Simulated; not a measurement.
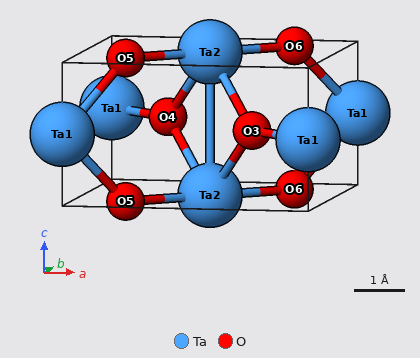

The structure (ball-and-stick view of the cell of the calculation, seen slightly off an axis; atoms are numbered from 1 in the order of the input).

## Run report: TaO2, single-point calculation

The run: single-point calculation of TaO2 (6 atoms in the cell). Method and program: DFT, r2SCAN, plane waves, PAW, no spin polarisation.

The structure derives from a Materials Project entry. Some settings of this run were made unusual or wrong on purpose. Figures and captions count atoms from 1; the log counts them from 0 in places.

The input
```yaml
crystal:
  lattice:
    - [5.0589749783, 0.0, 0.0]
    - [0.0, 5.0589749783, 0.0]
    - [0.0, 0.0, 2.9094750797]
  atoms:
    - { symbol: Ta, position: [0.0, 0.0, 0.5] }
    - { symbol: Ta, position: [0.5, 0.5, 0.0] }
    - { symbol: O, position: [0.7143284843, 0.2856715157, 0.5] }
    - { symbol: O, position: [0.2856715157, 0.7143284843, 0.5] }
    - { symbol: O, position: [0.2143284843, 0.2143284843, 0.0] }
    - { symbol: O, position: [0.7856715157, 0.7856715157, 0.0] }
basis:
  ecutwfc: 500
kpoints:
  mp_grid: { grid: [8, 8, 12] }
hamiltonian:
  xc: r2scan
scf:
  occupations: { method: gaussian, width: 0.1 }
  convergence: { dr2_threshold: 1.0e-16 }
  max_iter: 100
output:
  forces: true
  eigenvalues: true
  stress: true
```

Run on 1 thread of AMD EPYC (Zen 3), 64 GiB of memory available, shared host.

Run as:
```bash
dft run input.yaml --threads 1 --pin off --max-ram 2560MiB --backend cpu --events-out ev --progress --plain --runs-dir out
```

Log
```
Engine: dft, x86_64-unknown-linux-gnu
Pseudopotentials: kind: paw
Pseudopotential: Ta, paw, valence charge 13, recommended cutoff 500 eV (meta_gga), Ta.paw
Pseudopotential: O, paw, valence charge 6, recommended cutoff 500 eV (meta_gga), O.paw
Functional definition: r2SCAN
  parameter k0 = 0.174
  parameter k1 = 0.065
  parameter a1 = 4.9479
  exchange = r2scan_x(k0 = k0, k1 = k1, a1 = a1)
  correlation = r2scan_c
Crystal: 6 atoms, lattice volume = 74.463 Å³
Basis set: ecut = 500 eV, 1887 PW (Γ), exchange–correlation on 160×160×96 points (64 copies of the dense FFT grid, shifted against one another)
Bands: 31, of which v1, the nominal top of the filled ones, is band 25 counted from 1 (24 counted from 0)
Symmetry: 16 space group operations
Space group: P42/mnm (ITA 136), of the structure as read, at distance tolerance 4.2e-5 Å
k-points: 105 of 768
Non-local potential: Ta, projectors of the file, l = 0: 3, l = 1: 2, l = 2: 2, l = 3: 1
Non-local potential: O, projectors of the file, l = 0: 2, l = 1: 2, l = 2: 1
PAW form: soft (Blöchl's): semilocal exchange-correlation on the pseudo side does not see the compensation charge
PAW frozen core: Ta, regenerated for the run's functional (the file was generated under x = pbe(κ = 0.804, μ = 0.2195149727645171), c = pbe(β = 0.06672455060314922))
PAW frozen core: O, regenerated for the run's functional (the file was generated under x = pbe(κ = 0.804, μ = 0.2195149727645171), c = pbe(β = 0.06672455060314922))
PAW one-centre angular grid: Ta, 590 points (default); XC on 160 Gauss nodes
PAW one-centre angular grid: O, 302 points (default); XC on 160 Gauss nodes
Initial density: superposition of atomic densities (neutral atoms: chi_scale 0, normalization atom), corrected by the library's trained network
Initial wavefunctions: pseudopotential atomic-orbital guess
Functional: x = r2scan, c = r2scan; τ floored in thin density (d = 2e-4 eV/Å³)
SCF iter   1: F=—  HF=-22169.145928 eV  |F-HF|=—  |Δ(HF+E_count)|=         —  Δρ=1.30e-2  dr2=1.25e-1  dr2_τ=3.21e-1  ethr=1.77e-3  ⟨swp⟩=5.5  Hψ=13873  notcnv=0  defer=3
preconditioner: auto → LDOS  [metal: Δε(μ)=0.012 eV  Ē_g=11.800 eV  σ=0.100 eV  W_gap=0.07  n_scr=22 (ndim 8)  ℏωp=25.1 eV  f_vac=0.048  D(μ)=1.81/eV (n_scr^D=8)  β→1.0]
SCF iter   2: F=—  HF=-22169.244273 eV  |F-HF|=—  |Δ(HF+E_count)|=   9.83e-2  Δρ=1.03e-2  dr2=5.11e-2  dr2_τ=1.22e-2  ethr=2.50e-4  ⟨swp⟩=2.0  Hψ=6402  notcnv=0  defer=108
SCF iter   3: F=—  HF=-22169.233807 eV  |F-HF|=—  |Δ(HF+E_count)|=   1.05e-2  Δρ=2.99e-3  dr2=6.48e-3  dr2_τ=5.28e-4  ethr=1.02e-4  ⟨swp⟩=2.0  Hψ=5411  notcnv=0  defer=108
SCF iter   4: F=—  HF=-22169.232514 eV  |F-HF|=—  |Δ(HF+E_count)|=   1.29e-3  Δρ=5.21e-4  dr2=1.95e-4  dr2_τ=8.00e-6  ethr=1.30e-5  ⟨swp⟩=2.0  Hψ=4515  notcnv=0  defer=108
SCF iter   5: F=—  HF=-22169.232505 eV  |F-HF|=—  |Δ(HF+E_count)|=   8.96e-6  Δρ=5.85e-5  dr2=1.12e-6  dr2_τ=2.86e-7  ethr=3.90e-7  ⟨swp⟩=2.0  Hψ=4989  notcnv=0  defer=108
SCF iter   6: F=—  HF=-22169.232510 eV  |F-HF|=—  |Δ(HF+E_count)|=   4.37e-6  Δρ=1.21e-5  dr2=8.50e-8  dr2_τ=7.41e-9  ethr=2.24e-9  ⟨swp⟩=2.0  Hψ=5782  notcnv=0  defer=108
SCF iter   7: F=—  HF=-22169.232510 eV  |F-HF|=—  |Δ(HF+E_count)|=   1.65e-8  Δρ=2.23e-6  dr2=2.71e-9  dr2_τ=3.15e-10  ethr=1.70e-10  ⟨swp⟩=2.0  Hψ=4718  notcnv=0  defer=108
SCF iter   8: F=—  HF=-22169.232510 eV  |F-HF|=—  |Δ(HF+E_count)|=  2.40e-10  Δρ=2.41e-7  dr2=1.91e-11  dr2_τ=3.97e-12  ethr=5.41e-12  ⟨swp⟩=2.0  Hψ=5057  notcnv=0  defer=108
SCF iter   9: F=—  HF=-22169.232510 eV  |F-HF|=—  |Δ(HF+E_count)|=  4.73e-11  Δρ=4.81e-8  dr2=1.22e-12  dr2_τ=7.12e-14  ethr=3.82e-14 (applied; sched 1.00e-12)  ⟨swp⟩=2.0  Hψ=5577  notcnv=0  defer=108
SCF iter  10: F=—  HF=-22169.232510 eV  |F-HF|=—  |Δ(HF+E_count)|=  2.18e-11  Δρ=1.04e-8  dr2=4.21e-14  dr2_τ=5.02e-15  ethr=2.45e-15 (applied; sched 1.00e-12)  ⟨swp⟩=2.0  Hψ=5261  notcnv=0  defer=108
SCF iter  11: F=—  HF=-22169.232510 eV  |F-HF|=—  |Δ(HF+E_count)|=  1.82e-11  Δρ=2.30e-9  dr2=2.60e-15  dr2_τ=2.57e-16  ethr=8.43e-17 (applied; sched 1.00e-12)  ⟨swp⟩=2.0  Hψ=5380  notcnv=0  defer=108
SCF iter  12: F=-22169.232510 eV  HF=-22169.232510 eV  |F-HF|=1.09e-11  |Δ(HF+E_count)|=  7.28e-12  Δρ=3.08e-10  dr2=3.55e-17  dr2_τ=9.37e-18  ethr=1.00e-12  ⟨swp⟩=7.2  Hψ=10743  notcnv=0
SCF 1 converged in 12 iterations: F = -22169.232510 eV  dr2 = 3.55e-17
  greatest PAW one-centre occupation: 0.998 electrons in one spin orbital (limit 2), on the Ta atom at site 1 (counted from 0), in its partial waves of l = 0
```

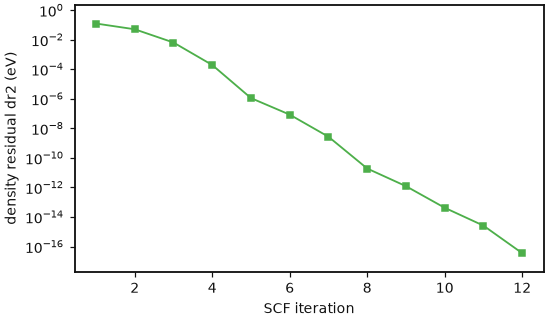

Convergence of the self-consistent field: density residual dr2 against the SCF iteration. The residual falls at every step.

```
SCF converged after 12 iterations
Free energy (F): -22169.232510 eV
Harris-Foulkes:  -22169.232510 eV  (|F-HF|=1.09e-11)
Internal energy: -22169.223623 eV  (E = F + TS)
E sigma→0 (E₀):  -22169.228066 eV
Entropy (-TS):   -0.008887 eV (-1.481 meV/atom)
Fermi energy:    12.729524 eV
--- Per-component energies (eV) ---
  E_band       = -424.945354
  E_kinetic    = 1430.354733
  E_local      = -2930.044335  (includes V_loc(G=0)·N_el)
  E_nonlocal   = 216.320489
  E_hartree    = 1029.295459
  E_xc         = -699.521119
  E_vxc        = -861.915231  (∫ρ·V_xc dr)
  E_paw        = -17484.869225  (= ΣΔE_a)
  E_vpaw       = -387.273624  (= ΣTr[D̂ρ^β])
  E_aug_tail   = 0.004279  (compensation charges beyond the density's cutoff)
  E_vtau       = 49.017417  (kinetic-family band-sum trace: ∫τ·v_τ [+ j·A + Jᵃ·Aᵃ] dr)
  E_ewald      = -3729.123580
  E_core_change = -1.640324  (= ΣΔE_core)
  E_smearing   = -0.008887  (= −TS)
  E_closure    = 0.000000  (closes the sum)
  Σ components = -22169.232510   (vs F -22169.232510, Δ=0.00e0)
--- Forces (eV/Å), atoms counted from 1 ---
  atom   1  Ta     0.00000000    -0.00000000     0.00000000
  atom   2  Ta     0.00000000     0.00000000     0.00000000
  atom   3  O      0.00076169    -0.00076169     0.00000000
  atom   4  O     -0.00076169     0.00076169     0.00000000
  atom   5  O      0.00076169     0.00076169     0.00000000
  atom   6  O     -0.00076169    -0.00076169     0.00000000
  max |Σ_I F_I| component: 1.73e-18 eV/Å
--- Stress (GPa, compression-positive) ---
      -14.287171       0.000000       0.000000
        0.000000     -14.287171       0.000000
        0.000000       0.000000     -14.283402
  P = ⅓ Tr σ = -14.2859 GPa (-142.859 kbar)
--- Band table (eV; the first three rows and the last of 105) ---
  k-point 0: bands = ["-59.1950", "-59.1908", "-25.2372", "-25.2372", "-24.9336", "-24.9336", "-24.6255", "-24.6021", "-9.4841", "-8.6918", "-7.8490", "-7.8490", "3.1952", "3.6887", "4.5945", "6.5021", "6.5021", "6.8234", "6.8234", "8.0404", "8.5171", "8.5171", "8.7654", "9.3015", "10.8758", "11.2279", "13.2269", "14.4113", "14.4113", "15.7116", "16.3851"]
  k-point 1: bands = ["-59.1919", "-59.1879", "-25.2309", "-25.2309", "-24.9245", "-24.9245", "-24.6819", "-24.6597", "-9.4109", "-8.6427", "-7.8796", "-7.8796", "3.3462", "3.8003", "4.6797", "6.1066", "6.1066", "7.1833", "7.1833", "7.7205", "8.4268", "8.4277", "8.4277", "9.2740", "11.1490", "11.4804", "13.2118", "14.2723", "14.2723", "16.0391", "16.5604"]
  k-point 2: bands = ["-59.1835", "-59.1799", "-25.2136", "-25.2136", "-24.8992", "-24.8992", "-24.8332", "-24.8145", "-9.2084", "-8.5122", "-7.9643", "-7.9643", "3.7586", "4.0961", "4.9317", "5.6627", "5.6627", "6.9971", "7.5235", "7.5235", "7.6597", "8.1552", "8.1552", "9.1668", "11.8368", "12.1585", "13.1941", "14.0314", "14.0314", "16.3293", "16.8566"]
  k-point 104: bands = ["-59.1478", "-59.1478", "-25.4144", "-25.4144", "-25.1465", "-25.1465", "-24.7905", "-24.7905", "-8.3694", "-8.3694", "-8.1239", "-8.1239", "4.7795", "4.7795", "5.0309", "5.0309", "5.6850", "5.6850", "5.9067", "5.9067", "7.9362", "7.9362", "8.6143", "8.6143", "13.3746", "13.3746", "13.8665", "13.8665", "16.5615", "16.5615", "18.6240"]
```

Outcome

| quantity | value |
| --- | --- |
| outcome | converged |
| space group (tolerance 0.01 Å) | P4₂/mnm (136) |
| electrons treated | 50 |
| free energy | −22169.2325 eV |
| Fermi energy | 12.730 eV |
| gap on the k-point mesh | none (metallic) |
| pressure | −14.29 GPa |
| largest force (length of the vector) | 0.001 eV/Å |
| wall time | 51 s |
| peak memory | 0.72 GiB |

Remarks

This input holds a deliberate fault: an extremely tight threshold (`scf.convergence.dr2_threshold`). The threshold was met all the same, at the cost of more iterations.
